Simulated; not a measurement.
# LiTiO2: field-gradient calculation (part 2 of 2)

Continued. System: LiTiO2 (Fd-3m, 16 atoms in the cell). Method: DFT, PBE, plane-wave PAW, default files, scalar-relativistic, spin-polarised; cutoff 420 eV, 7×7×7 k-mesh, Fermi–Dirac smearing of 0.05 eV, collinear spins. The structure derives from a Materials Project entry. It belongs to a series of runs on one base structure; here: denser k-mesh and wider smearing, since the run found no gap.

## Output, continued
```
  k-point 1 ↑: bands = ["-45.9996", "-45.9185", "-45.9153", "-45.9153", "-33.9970", "-33.9743", "-33.9734", "-33.9734", "-22.9129", "-22.5084", "-22.5000", "-22.5000", "-22.2511", "-22.2511", "-22.1553", "-22.1309", "-22.1309", "-22.0604", "-22.0604", "-22.0491", "-8.5713", "-7.7190", "-7.6826", "-7.6826", "-7.2951", "-7.2497", "-7.2497", "-7.2047", "3.9899", "4.3246", "4.3246", "4.4003", "5.1756", "5.1756", "5.2077", "6.1245", "6.1245", "6.4082", "6.4264", "6.4264", "6.7011", "6.8474", "6.8474", "7.2949", "7.3102", "7.3102", "7.4504", "7.4504", "7.5081", "8.1259", "8.3717", "8.3717", "11.2740", "11.2740", "11.7571", "12.7262", "12.7437", "12.7437", "13.8793", "13.8890", "13.8890", "14.0059", "14.0059", "14.0173", "15.3161", "15.3161", "15.7932", "15.7932", "15.8266", "15.9066", "15.9383", "15.9383"]
  k-point 2 ↑: bands = ["-45.9913", "-45.9270", "-45.9153", "-45.9153", "-33.9947", "-33.9766", "-33.9734", "-33.9734", "-22.8592", "-22.4976", "-22.4721", "-22.4721", "-22.2421", "-22.2421", "-22.2267", "-22.1468", "-22.1468", "-22.0833", "-22.0833", "-22.0491", "-8.4226", "-7.7584", "-7.6424", "-7.6424", "-7.4695", "-7.2883", "-7.2883", "-7.1600", "4.2722", "4.4942", "4.4942", "4.8096", "5.2003", "5.2003", "5.2644", "5.9559", "5.9559", "6.2463", "6.3282", "6.3417", "6.3417", "6.6753", "6.6753", "7.1203", "7.3395", "7.3395", "7.4970", "7.5778", "7.5778", "7.7280", "8.3126", "8.3126", "11.6315", "11.6315", "12.0019", "12.7468", "12.8259", "12.8259", "13.5873", "13.5873", "13.5966", "13.9980", "13.9980", "14.0161", "15.2202", "15.2202", "15.6337", "15.6337", "15.7021", "15.7064", "15.7298", "15.7298"]
  k-point 19 ↓: bands = ["-45.9653", "-45.9532", "-45.9154", "-45.9154", "-33.9875", "-33.9841", "-33.9734", "-33.9734", "-22.6909", "-22.6087", "-22.3793", "-22.3744", "-22.3110", "-22.2707", "-22.2281", "-22.1981", "-22.1378", "-22.1345", "-22.1199", "-22.0857", "-7.9801", "-7.8301", "-7.6749", "-7.6742", "-7.5047", "-7.4345", "-7.3389", "-7.2768", "4.9735", "5.0509", "5.0755", "5.1476", "5.2522", "5.3827", "5.5279", "5.7332", "5.7353", "5.7439", "6.1377", "6.2544", "6.3094", "6.4747", "6.7073", "6.7799", "7.0077", "7.1124", "7.2176", "7.3360", "7.4927", "7.5598", "7.7902", "7.8689", "12.2382", "12.4279", "12.4508", "12.6392", "12.7626", "13.0379", "13.3614", "13.4178", "13.6570", "13.6910", "13.7690", "13.9240", "15.0150", "15.0548", "15.3536", "15.4065", "15.5234", "15.5264", "15.6911", "15.6924"]
--- Löwdin populations: 16 sites ---
  site symbol       q [e]    m [muB]
     0     Li      2.2782    -0.0000
     1     Li      2.2782    -0.0000
     2     Li      2.2782    -0.0000
     3     Li      2.2782    -0.0000
     4     Ti     10.9548    -0.0000
     5     Ti     10.9548    -0.0000
     6     Ti     10.9548    -0.0000
     7     Ti     10.9548    -0.0000
     8      O      6.8161    -0.0000
     9      O      6.8161    -0.0000
    10      O      6.8161    -0.0000
    11      O      6.8161    -0.0000
    12      O      6.8161    -0.0000
    13      O      6.8161    -0.0000
    14      O      6.8161    -0.0000
    15      O      6.8161    -0.0000
  spilling = 0.004996 (of n_electrons = 108.000000)
```

## File populations.tsv
```
# site	symbol	l	j	q_up	q_dn
# orbitals = lowdin
# n_electrons = 108.000000
# spilling = 0.004996
0	Li	0_1S	-	0.975620	0.975620
0	Li	0_2S	-	0.163462	0.163462
1	Li	0_1S	-	0.975620	0.975620
1	Li	0_2S	-	0.163462	0.163462
2	Li	0_1S	-	0.975620	0.975620
2	Li	0_2S	-	0.163462	0.163462
3	Li	0_1S	-	0.975620	0.975620
3	Li	0_2S	-	0.163462	0.163462
4	Ti	0_3S	-	0.945353	0.945353
4	Ti	0_4S	-	0.226525	0.226525
4	Ti	1_3P	-	2.994690	2.994690
4	Ti	2_3D	-	1.310805	1.310822
5	Ti	0_3S	-	0.945353	0.945353
5	Ti	0_4S	-	0.226525	0.226525
5	Ti	1_3P	-	2.994690	2.994690
5	Ti	2_3D	-	1.310805	1.310822
6	Ti	0_3S	-	0.945353	0.945353
6	Ti	0_4S	-	0.226525	0.226525
6	Ti	1_3P	-	2.994690	2.994690
6	Ti	2_3D	-	1.310805	1.310822
7	Ti	0_3S	-	0.945353	0.945353
7	Ti	0_4S	-	0.226525	0.226525
7	Ti	1_3P	-	2.994690	2.994690
7	Ti	2_3D	-	1.310805	1.310822
8	O	0_2S	-	0.878391	0.878391
8	O	1_2P	-	2.529656	2.529657
9	O	0_2S	-	0.878391	0.878391
9	O	1_2P	-	2.529656	2.529657
10	O	0_2S	-	0.878391	0.878391
10	O	1_2P	-	2.529656	2.529657
11	O	0_2S	-	0.878391	0.878391
11	O	1_2P	-	2.529656	2.529657
12	O	0_2S	-	0.878391	0.878391
12	O	1_2P	-	2.529656	2.529657
13	O	0_2S	-	0.878391	0.878391
13	O	1_2P	-	2.529656	2.529657
14	O	0_2S	-	0.878391	0.878391
14	O	1_2P	-	2.529656	2.529657
15	O	0_2S	-	0.878391	0.878391
15	O	1_2P	-	2.529656	2.529657
```

## File v_z.tsv
```
# z_ang	v_es[eV]	v_tot_up[eV]	v_tot_dn[eV]
# format = dft-planar-average/11
# xc	pbe
# density_cutoff_ev	1680
# datasets	Li=:simpson_from_first_knot:soft	Ti=:simpson_from_first_knot:soft	O=:simpson_from_first_knot:soft
# lattice	0.000000000	4.149018669	4.149018669
# lattice	4.149018669	0.000000000	4.149018669
# lattice	4.149018669	4.149018669	0.000000000
# sites	16
# site	3	5.186273337	3.111764002	3.111764002
# site	3	3.111764002	3.111764002	5.186273337
# site	3	3.111764002	5.186273337	3.111764002
# site	3	5.186273337	5.186273337	5.186273337
# site	22	3.111764002	3.111764002	1.037254667
# site	22	3.111764002	1.037254667	3.111764002
# site	22	1.037254667	3.111764002	3.111764002
# site	22	1.037254667	1.037254667	1.037254667
# site	8	5.217708432	3.080328907	5.217708432
# site	8	7.292217767	7.292217767	7.292217767
# site	8	5.217708432	5.217708432	3.080328907
# site	8	3.080328907	5.217708432	5.217708432
# site	8	3.080328907	3.080328907	3.080328907
# site	8	7.292217767	5.154838241	5.154838241
# site	8	5.154838241	7.292217767	5.154838241
# site	8	5.154838241	5.154838241	7.292217767
0.000000	3.735537e0	-8.125954e0	-8.125964e0
0.146690	3.244484e0	-8.516862e0	-8.516872e0
0.293380	2.120731e0	-9.601711e0	-9.601723e0
0.440070	1.016237e0	-1.070225e1	-1.070226e1
0.586760	3.236466e-1	-1.139029e1	-1.139030e1
0.733450	6.984348e-2	-1.164553e1	-1.164554e1
0.880140	3.236466e-1	-1.139029e1	-1.139030e1
1.026830	1.016237e0	-1.070225e1	-1.070226e1
1.173520	2.120731e0	-9.601711e0	-9.601723e0
1.320210	3.244484e0	-8.516862e0	-8.516872e0
1.466900	3.735537e0	-8.125954e0	-8.125964e0
1.613590	3.858110e0	-8.131029e0	-8.131038e0
1.760280	3.897271e0	-8.250857e0	-8.250865e0
1.906970	3.803139e0	-8.499222e0	-8.499228e0
2.053659	3.720766e0	-8.671101e0	-8.671106e0
2.200349	3.946038e0	-8.404167e0	-8.404172e0
2.347039	4.618798e0	-7.502413e0	-7.502417e0
2.493729	5.606112e0	-6.113410e0	-6.113414e0
2.640419	6.682667e0	-4.472109e0	-4.472112e0
2.787109	7.643347e0	-2.881677e0	-2.881679e0
2.933799	8.205537e0	-1.762026e0	-1.762028e0
3.080489	7.864677e0	-1.687186e0	-1.687190e0
3.227179	6.838366e0	-2.479885e0	-2.479889e0
3.373869	5.887299e0	-3.290468e0	-3.290473e0
3.520559	5.205972e0	-3.858634e0	-3.858639e0
3.667249	4.961204e0	-4.060537e0	-4.060543e0
3.813939	5.205972e0	-3.858634e0	-3.858639e0
3.960629	5.887299e0	-3.290468e0	-3.290473e0
4.107319	6.838366e0	-2.479885e0	-2.479889e0
4.254009	7.864677e0	-1.687186e0	-1.687190e0
4.400699	8.205537e0	-1.762026e0	-1.762028e0
4.547389	7.643347e0	-2.881677e0	-2.881679e0
4.694079	6.682667e0	-4.472109e0	-4.472112e0
4.840769	5.606112e0	-6.113410e0	-6.113414e0
4.987459	4.618798e0	-7.502413e0	-7.502417e0
5.134149	3.946038e0	-8.404167e0	-8.404172e0
5.280839	3.720766e0	-8.671101e0	-8.671106e0
5.427529	3.803139e0	-8.499222e0	-8.499228e0
5.574219	3.897271e0	-8.250857e0	-8.250865e0
5.720909	3.858110e0	-8.131029e0	-8.131038e0
```

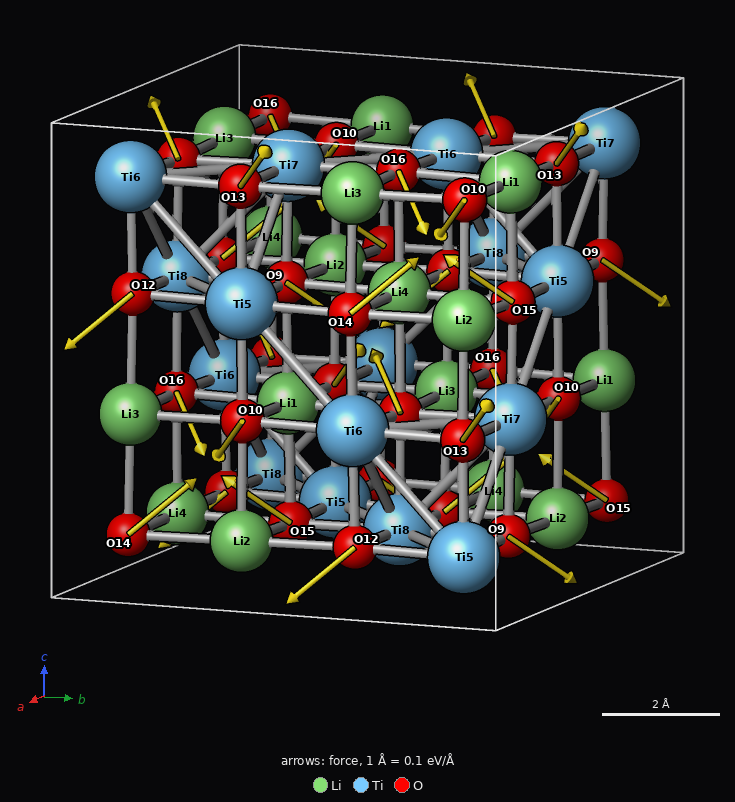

*Forces on the atoms as yellow arrows (ball-and-stick view of the cell 4 times as large as that of the calculation, set on its symmetry axes, seen slightly off an axis; atoms are numbered from 1 in the order of the input).*

The largest act on all 8 O atoms (0.16 eV/Å). The geometry is not a stationary point of this energy.

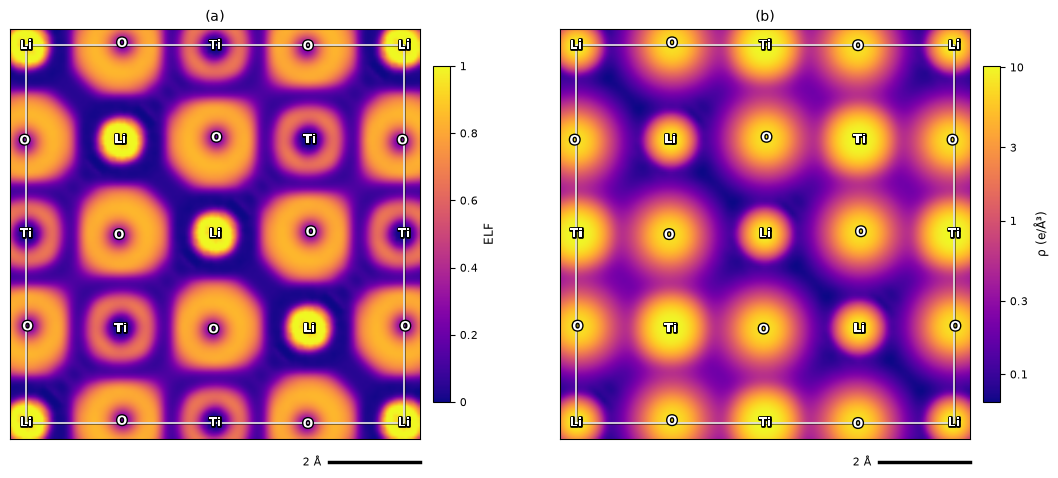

*(a) electron localisation function; (b) valence pseudo-density on the (100) plane of the conventional cell.*

Atoms in the plane: Li, Ti and O. Ti–O (2.04 Å): ρ at the midpoint is about 0.56 e/Å³; the ELF is about 0.15 at the midpoint; a polar contact without a shared pair, in a metal. Li–O (2.11 Å): ρ at the midpoint is about 0.25 e/Å³; the ELF is about 0.45 at the midpoint (a polar contact without a shared pair, in a metal). Ti–Ti (2.93 Å): the density is about 0.2 e/Å³ at the midpoint; the ELF is about 0.15 at the midpoint (no shared electron pair). Away from the nuclei the density in this plane falls to 0.07 e/Å³ at its lowest. The strong features right at Li and Ti lie inside the PAW spheres (semicore, d or f shells) and say nothing about bonding. Core electrons are frozen (PAW), so the fields are smoothed inside the atomic spheres.

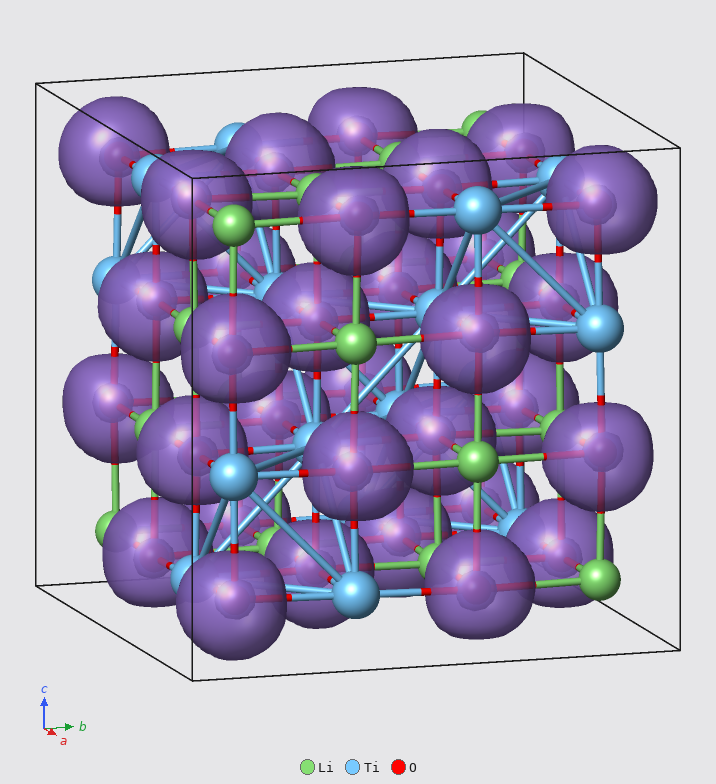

*Isosurface of the ELF at 0.65 (purple), seen slightly off an axis. Core shells and regions of very low density are left out. Sticks mark near contacts. The outline is the cell set on symmetry axes.*

Along the contacts the grid gives the following. Ti–O (2.04 Å): the ELF is about 0.15 at the midpoint (a polar contact without a shared pair, in a metal). Li–O (2.11 Å): the ELF is about 0.45 at the midpoint (no shared pair; the contact is polar).

The run was set up as follows.

## Input file
```yaml
crystal:
  lattice:
    - [0.0, 4.1490186694, 4.1490186694]
    - [4.1490186694, 0.0, 4.1490186694]
    - [4.1490186694, 4.1490186694, 0.0]
  atoms:
    - { symbol: Li, position: [0.125, 0.625, 0.625] }
    - { symbol: Li, position: [0.625, 0.625, 0.125] }
    - { symbol: Li, position: [0.625, 0.125, 0.625] }
    - { symbol: Li, position: [0.625, 0.625, 0.625] }
    - { symbol: Ti, position: [0.125, 0.125, 0.625], spin: 1.0 }
    - { symbol: Ti, position: [0.125, 0.625, 0.125], spin: 1.0 }
    - { symbol: Ti, position: [0.625, 0.125, 0.125], spin: 1.0 }
    - { symbol: Ti, position: [0.125, 0.125, 0.125], spin: 1.0 }
    - { symbol: O, position: [0.3712117433, 0.88636477, 0.3712117433] }
    - { symbol: O, position: [0.8787882567, 0.8787882567, 0.8787882567] }
    - { symbol: O, position: [0.3712117433, 0.3712117433, 0.88636477] }
    - { symbol: O, position: [0.88636477, 0.3712117433, 0.3712117433] }
    - { symbol: O, position: [0.3712117433, 0.3712117433, 0.3712117433] }
    - { symbol: O, position: [0.36363523, 0.8787882567, 0.8787882567] }
    - { symbol: O, position: [0.8787882567, 0.36363523, 0.8787882567] }
    - { symbol: O, position: [0.8787882567, 0.8787882567, 0.36363523] }
magnetization:
  spin_polarized: true
kpoints:
  mp_grid: { grid: [7, 7, 7] }
scf:
  occupations: { method: fermi_dirac, width: 0.05 }
hamiltonian:
  xc: pbe
  pseudopotentials: { kind: paw }
output:
  forces: true
  stress: true
  populations: true
  efg:
    quadrupole_moments_barn: { Li: -0.0401, Ti: 0.247, O: -0.02558 }
    contact_densities: true
  write_density: true
  write_potential: true
  elf: true
  volumetric_format: npy
```

Launch command:
```bash
dft run input.yaml --threads 1 --pin off --max-ram 2560MiB --backend cpu --events-out ev --progress --plain --runs-dir out
```

## Results in brief

```json
{"quantity": "outcome", "value": "converged"}
{"quantity": "space group (tolerance 0.01 Å)", "value": "Fd-3m (227)"}
{"quantity": "electrons treated", "value": "108"}
{"quantity": "free energy", "value": "−15378.8055 eV"}
{"quantity": "Fermi energy", "value": "12.245 eV"}
{"quantity": "net moment of the cell", "value": "0.00 μB"}
{"quantity": "integrated absolute moment", "value": "0.00 μB"}
{"quantity": "pressure", "value": "4.24 GPa"}
{"quantity": "field gradient V_zz (10²¹ V/m²)", "value": "Li −0.0575, Li −0.0575, Li −0.0575, Li −0.0575, Ti 1.75, Ti 1.75, Ti 1.75, Ti 1.75 (the first 8 of 16 sites)"}
{"quantity": "largest force (length of the vector)", "value": "0.161 eV/Å"}
{"quantity": "hardware", "value": "1 thread of Arm Neoverse V1, 24 GiB of memory available, shared host"}
{"quantity": "wall time", "value": "70 s"}
{"quantity": "peak memory", "value": "0.67 GiB"}
```

The program warns: some starting moments were not kept.
